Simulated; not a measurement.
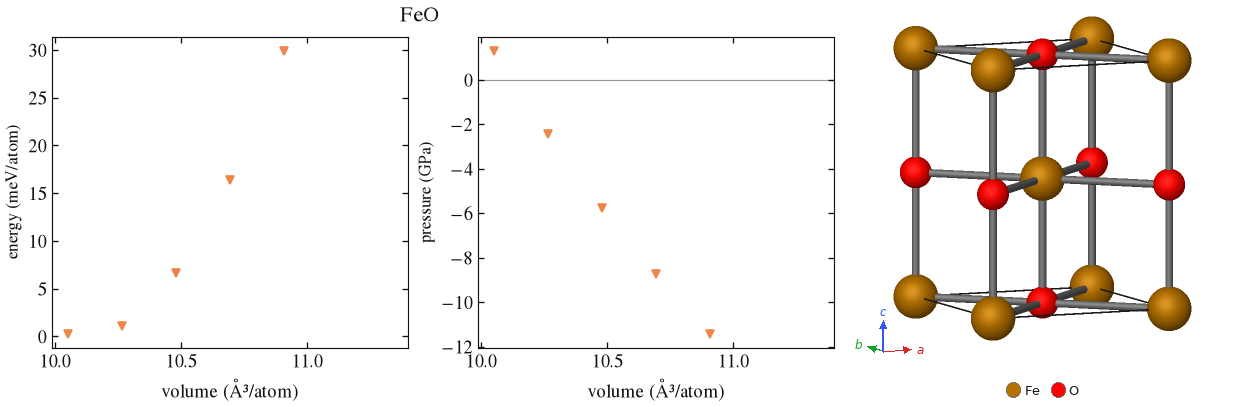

The plot gives the computed energy and pressure against volume for FeO, space group I4/mmm (No. 139). The conventional cell is drawn beside the plot.

Structure:
```
CELL_PARAMETERS angstrom
-1.60210 1.60210 2.08339
1.60210 -1.60210 2.08339
1.60210 1.60210 -2.08339
ATOMIC_POSITIONS crystal
Fe 0.00000 0.00000 0.00000
O 0.50000 0.50000 0.00000
```

Calculation: all-electron LAPW DFT, collinear spins; energies at scaled volumes of the given cell, shape and fractions fixed, counted from the fit's minimum, third-order Birch-Murnaghan fit. Level: PBE, collinear spin.

- k mesh: 12×12×12
- occupations: Fermi–Dirac
- smearing width: 0.05 eV
- potentials: all electron LAPW, scalar relativistic
- program settings: basis error eV/atom 0.0005

The points at volume 11.12 Å³/atom and 11.34 Å³/atom are left out of the plot. What values does the calculation give there?

```json
{"volume (Å³/atom)": "11.12", "energy (meV/atom)": "46.73", "pressure (GPa)": "-13.78"}
{"volume (Å³/atom)": "11.34", "energy (meV/atom)": "66.54", "pressure (GPa)": "-15.84"}
```

Note: the atomic fractions, and in a volume scan the shape, are frozen while scaling, which makes layered, chain and framework solids too stiff.

Timing: the PBE equation of state behind this (2 atoms in its input) took 5.9 min of wall time on 2 threads of AMD EPYC 7R43 (Zen 3). The host was shared, and the program was a development build.
